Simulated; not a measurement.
Ta7CrO20 (cell with a defect)

```xyz
28
Lattice="-7.6788 0.0000 0.0548 0.0000 7.7196 0.0000 1.8645 -3.8598 -6.5173" Properties=species:S:1:pos:R:3 pbc="T T T"
Cr   -1.0732    3.8598   -1.2504
Ta   -0.9979    0.0000   -1.3369
Ta   -4.8670    3.8598   -1.3455
Ta   -4.8130    0.0000   -1.3669
Ta   -1.0127    0.0000   -5.2005
Ta   -1.0597    3.8599   -4.9849
Ta   -4.8684    0.0000   -5.1927
Ta   -4.8705    3.8599   -5.1295
O    -0.9549    5.6138   -1.2787
O    -0.9549    2.1059   -1.2787
O    -4.7088    5.7988   -1.2725
O    -4.7088    1.9208   -1.2725
O    -0.8943   -1.9215   -5.1220
O    -0.8943    1.9215   -5.1220
O    -4.7759   -1.9336   -5.1948
O    -4.7759    1.9336   -5.1948
O    -2.8534    0.0000   -0.8957
O    -2.8725    3.8599   -0.7999
O    -6.7397    0.0000   -0.8313
O    -6.6988    3.8598   -0.8156
O     0.9024    3.8598   -5.6937
O     0.9210    0.0000   -5.7523
O    -2.9063    3.8598   -5.6401
O    -2.9066    0.0000   -5.6491
O    -1.1511    3.8598   -3.1592
O    -1.0063    0.0000   -3.1972
O    -4.9325    3.8598   -3.2398
O    -4.9252    0.0000   -3.2584
```

Spin-polarised.

Method: DFT PBEsol, scalar-relativistic, plane waves, PAW.

The density is the valence pseudo-density of a PAW calculation; it isn't the true density close to the nuclei.

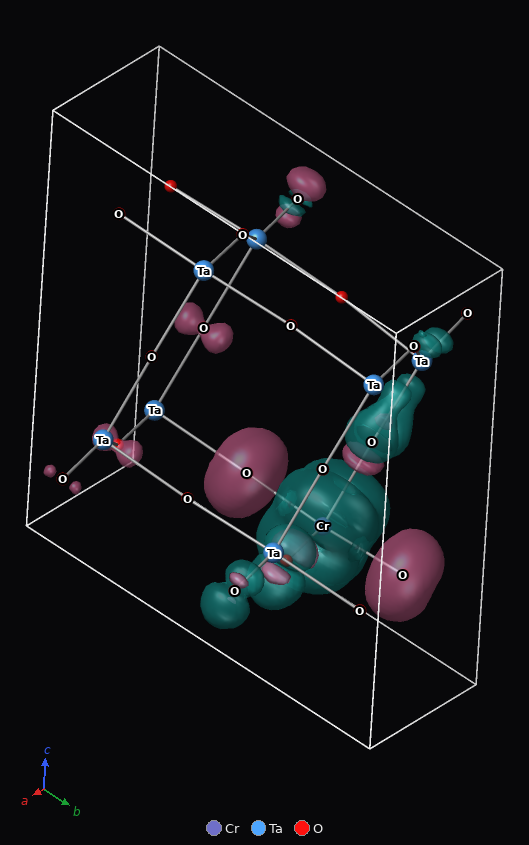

Figure 1. Isosurfaces of the spin density at +0.01 (teal) and −0.01 e/Å³ (pink), seen slightly off an axis. Sticks mark near contacts.

Q: Describe the spin distribution.

A: The largest spin moments sit on Cr: +0.9 μB in one cell of 28 atoms, with smaller moments on other sites: O (up to −0.09 μB): a single local moment. The cell of the calculation (28 atoms) carries 1.0 μB of net spin moment.

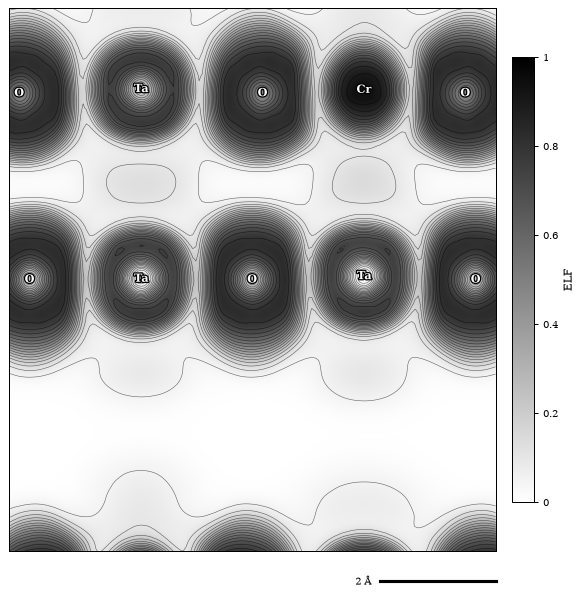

Figure 2. Electron localisation function on the (101̄) plane of the calculation cell.

Q: Read the bonding off the picture.

A: The plane passes through Cr, Ta and O nuclei.
Cr–O (1.76 Å): the ELF peaks at about 0.80 in the valence shell of O, 0.5 Å from its nucleus, and is about 0.25 at the midpoint: no shared electron pair shows on this line.
Ta–O (1.94 Å): the ELF peaks at about 0.85 in the valence shell of O, 0.6 Å from its nucleus, and drops to about 0.25 between the two atoms (no shared electron pair shows on this line).
The features right at Cr and Ta lie inside the PAW spheres, where the map follows smoothed inner orbitals and isn't to be read closely.

Q: Does the calculation give a band gap?

A: It is gapped, with a Kohn–Sham gap of 0.61 eV at the computed k-points (the band edges may lie off the mesh, which would make the gap smaller).

Timing: the PBEsol relaxation behind this (28 atoms in its input) took 20 s of wall time on 4 threads of Intel Xeon 6975P-C (Granite Rapids), with a peak memory of 1.7 GiB. Command: `dft run input.yaml --threads 4 --pin off --max-ram 10240MiB --backend cpu --events-out ev --progress --plain --runs-dir out`. The host was shared, so the time is rough. The program was a development build.
